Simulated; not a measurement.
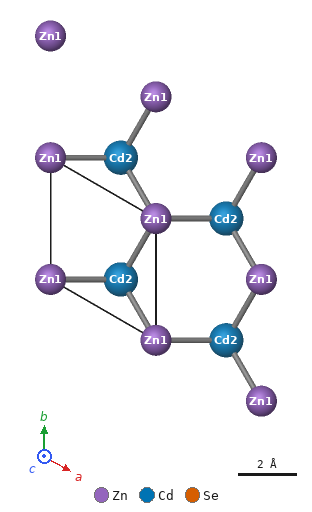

Starting structure of a crystal of ZnCdSe2 (set up in P3m1). A ball-and-stick model of the cell of the calculation, repeated 2 × 2 × 1 with one cell outlined, seen along the c axis.

Theory: DFT PBE, scalar-relativistic, plane waves, PAW.

Input file:
```yaml
crystal:
  lattice:
    - [4.22496846, 0.0, 0.0]
    - [-2.11248423, 3.65893002, 0.0]
    - [0.0, 0.0, 6.92533398]
  atoms:
    - { symbol: Zn, position: [0.0, 0.0, 0.000126] }
    - { symbol: Cd, position: [0.66666667, 0.33333333, 0.49713799] }
    - { symbol: Se, position: [0.66666667, 0.33333333, 0.10854] }
    - { symbol: Se, position: [0.0, 0.0, 0.642196] }
basis:
  ecutwfc: 420
kpoints:
  mp_grid: { grid: [6, 6, 4] }
hamiltonian:
  xc: pbe
scf:
  occupations: { method: gaussian, width: 0.02 }
output:
  forces: true
  stress: true
  eigenvalues: true
relax:
  adjacent_minimum: "off"
  f_tol: 0.01
  max_steps: 80
  cell: { stress_tol: 0.05 }
```

Command:
```bash
dft run input.yaml --threads 1 --pin off --max-ram 2560MiB --backend cpu --events-out ev --progress --plain --runs-dir out
```

### Where does the relaxation end?

Cd2 moves most relative to the cell: 0.018 Å along −c. Largest moves by element: Cd 0.018 Å, Se 0.009 Å, Zn 0.003 Å. Cell: a = b 4.225 → 4.205 Å (−0.5 %), c 6.925 → 6.946 Å (+0.3 %). Volume −0.7 %. Among the contacts that change: Cd2–Se3 2.691 → 2.673 Å, Zn1–Se3 2.552 → 2.543 Å. The space group stays P3m1 (No. 156). After 3 accepted moves (4 points after the start) the energy has fallen by 0.5 meV per atom. Largest force component: 0.092 eV/Å at the start, 0.0027 eV/Å at the end. The pressure goes from −0.27 to 0.00 GPa. At 1 point the geometry stayed and the basis and grid were re-selected for the new cell (energy shift of 0.1 meV per atom at most each time).

History of the run:

```tsv
step	E − E(0), meV/atom	largest force component, eV/Å	pressure, GPa	volume, Å³/atom	note
0	0.00	0.0916	-0.27	26.764	
1	-0.52	0.0489	0.02	26.575	
2	-0.58	0.0117	-0.01	26.586	
3	-0.58	0.0027	0.00	26.583	
4	-0.53	0.0027	0.00	26.583	same geometry, new basis
```

Time and hardware: the PBE cell relaxation behind this (4 atoms in its input) took 42 s (wall time) on one thread of Intel Xeon at 2.7 GHz, with a peak memory of 0.43 GiB. The host was shared with other jobs. The program was a development build.
